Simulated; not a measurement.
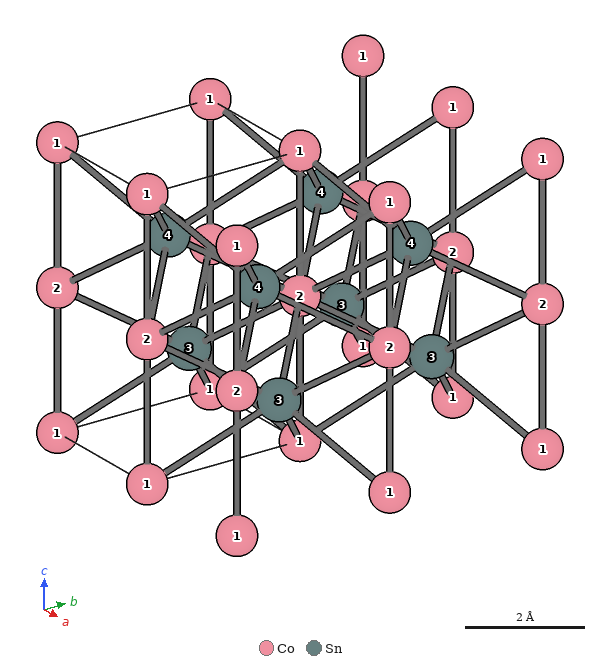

This is a symmetric starting cell of CoSn (made from another compound by putting Co in place of Cu). Style: ball-and-stick. Shown: the cell of the calculation, repeated 2 × 2 × 1 with one cell outlined, slightly off an axis.

These are results of an electronic-structure code, DFT PBE, scalar-relativistic, plane waves, PAW, not measurements. (plane-wave cutoff 420 eV; k-point mesh 12 × 12 × 8; occupations gaussian; smearing width 0.1 eV; collinear spin)

Now this is done to it. All lengths are scaled by −1.7 % (volume −4.9 %), the atoms keeping their fractional coordinates. No relaxation follows. The starting cell wasn't computed here and needn't be at equilibrium, so the pressure needn't be due to the change alone.

Q: Predict the response.

A: Some distances before and after: Co–Sn 2.697 → 2.652 Å, Co–Co 2.509 → 2.468 Å. The space group stays P6_3/mmc (No. 194). The pressure is −1.0 GPa (not all of it need come from the change, since the unchanged cell can be under pressure at this level too). The principal stresses (compression positive) are −1.2 GPa along c and −0.8 GPa across it. All forces vanish by symmetry.

Drawn alike, the variant:

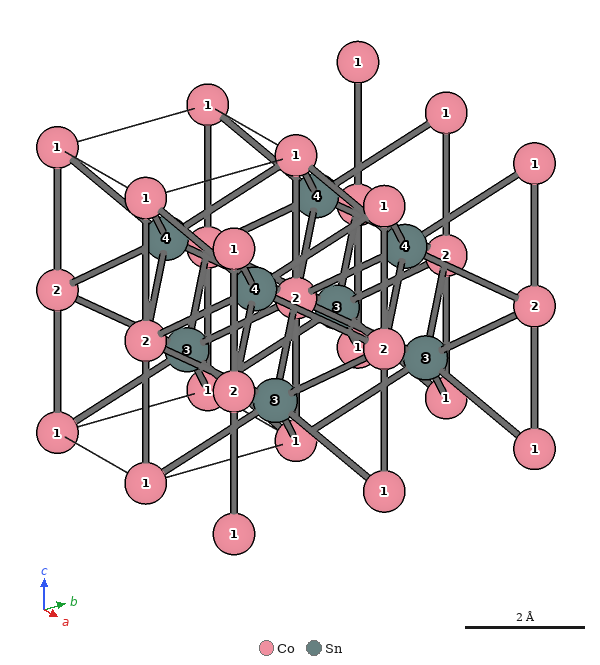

Cost: the PBE single point behind this (4 atoms in its input) took 94 s (wall time) on one thread (processor not recorded). Command: `dft run input.yaml --threads 1 --pin off --max-ram 1331MiB --backend cpu --events-out ev --progress --plain --runs-dir out`. The program was a development build.
